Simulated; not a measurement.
System: GeS (space group Cmcm).

Calculation: all-electron LAPW DFT, no spin polarisation; energies at scaled volumes of the given cell, shape and fractions fixed, counted from the fit's minimum, third-order Birch-Murnaghan fit. All runs: no spin polarisation.

| setting | value |
| --- | --- |
| k mesh | 7×7×7 |
| occupations | Fermi–Dirac |
| smearing width | 0.05 eV |
| potentials | all electron LAPW, scalar relativistic |

Describe the result: the pressure against volume, with one curve for each functional. The cases: PBEsol; LDA.

The fitted equilibrium volumes, smallest first, are LDA 19.585, PBEsol 20.075 Å³/atom. The fitted bulk moduli, smallest first, are PBEsol 67.8, LDA 72.1 GPa. For PBEsol, the pressure falls from 2.45 GPa at volume 19.41 Å³/atom to −4.91 GPa at 21.89 Å³/atom, and changes sign near 20.08 Å³/atom. For LDA, the pressure falls from 0.67 GPa at volume 19.41 Å³/atom to −6.40 GPa at 21.89 Å³/atom, and changes sign near 19.59 Å³/atom.

PBEsol:
| volume (Å³/atom) | pressure (GPa) |
| --- | --- |
| 19.41 | 2.45 |
| 19.82 | 0.89 |
| 20.24 | −0.52 |
| 20.65 | −1.80 |
| 21.06 | −2.94 |
| 21.47 | −3.98 |
| 21.89 | −4.91 |

LDA:
| volume (Å³/atom) | pressure (GPa) |
| --- | --- |
| 19.41 | 0.67 |
| 19.82 | −0.84 |
| 20.24 | −2.20 |
| 20.65 | −3.42 |
| 21.06 | −4.52 |
| 21.47 | −5.51 |
| 21.89 | −6.40 |

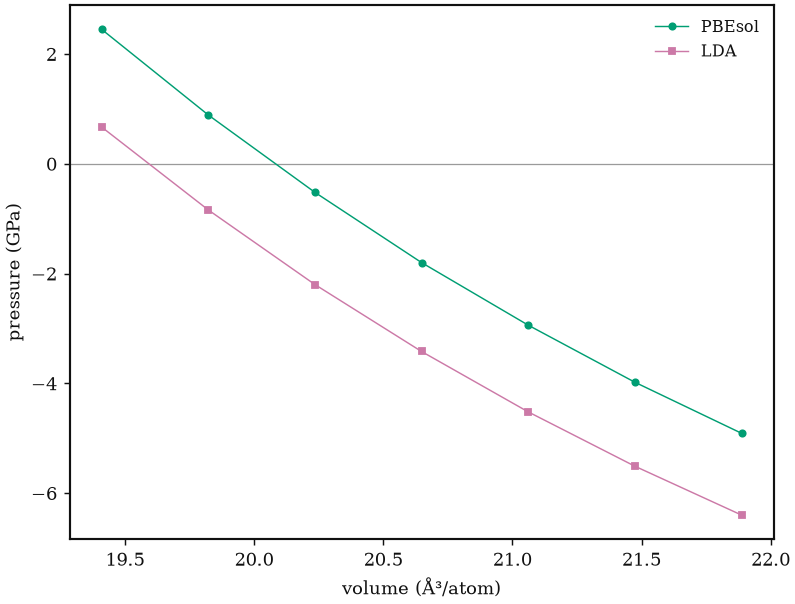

Limits of the calculation: shape and atomic fractions are frozen while scaling, which makes layered, chain and framework solids too stiff.

Wall-clock times with 4 atoms in the input: LDA equation of state, 3.3 min; PBEsol equation of state, 3.4 min. They ran on 2 threads of AMD EPYC 7R43 (Zen 3). This isn't a like-for-like benchmark. The hosts were shared, and the program was a development build.
